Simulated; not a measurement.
System: TiO₂ (space group C2/m).

How it was computed, with an electronic-structure code: plane-wave DFT, no spin polarisation; energies at scaled volumes of the given cell, shape and fractions fixed, counted from the fit's minimum, third-order Birch-Murnaghan fit. All runs: no spin polarisation.

- k mesh: 8×8×4
- occupations: Fermi–Dirac
- smearing width: 0.05 eV
- potentials: built-in PAW

Settings that differ: SVWN5: density cutoff 1680 eV, wave cutoff 420 eV; r2SCAN: density cutoff 2000 eV, wave cutoff 500 eV.

Describe the result: the pressure against volume, with one curve for each functional. The cases: SVWN5; r2SCAN.

The fitted equilibrium volumes, smallest first, are SVWN5 11.511, r2SCAN 11.892 Å³/atom. The fitted bulk moduli, smallest first, are r2SCAN 215.8, SVWN5 224.6 GPa. For SVWN5, the pressure falls from 0.38 GPa at volume 11.49 Å³/atom to −20.69 GPa at 12.96 Å³/atom, and changes sign near 11.51 Å³/atom. For r2SCAN, the pressure falls from 7.93 GPa at volume 11.49 Å³/atom to −15.47 GPa at 12.96 Å³/atom, and changes sign near 11.90 Å³/atom.

SVWN5:
| volume (Å³/atom) | pressure (GPa) |
| --- | --- |
| 11.49 | 0.38 |
| 11.74 | −4.17 |
| 11.98 | −8.25 |
| 12.23 | −11.90 |
| 12.47 | −15.17 |
| 12.71 | −18.09 |
| 12.96 | −20.69 |

r2SCAN:
| volume (Å³/atom) | pressure (GPa) |
| --- | --- |
| 11.49 | 7.93 |
| 11.74 | 2.92 |
| 11.98 | −1.58 |
| 12.23 | −5.63 |
| 12.47 | −9.27 |
| 12.71 | −12.54 |
| 12.96 | −15.47 |

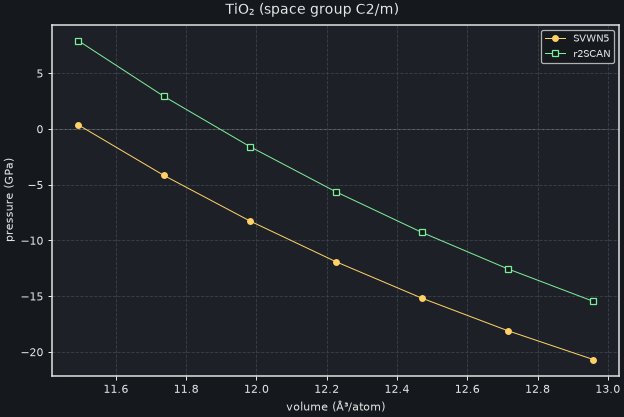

Keep in mind: the fit and the printed pressures may not fully agree, or the minimum may lie near the end of the range (SVWN5); the atomic fractions, and in a volume scan the shape, are frozen while scaling, which makes layered, chain and framework solids too stiff.

Wall times with 12 atoms in the input: SVWN5 single point (7 runs), 15 to 19 s each; r2SCAN single point (7 runs), 30 to 42 s each; SVWN5 equation of state, 1.8 min; r2SCAN equation of state, 4 min. They ran on 2 threads of AMD EPYC 7B13 (Zen 3). The times give a sense of scale, and aren't a controlled comparison. The hosts were shared, and the program was a development build.
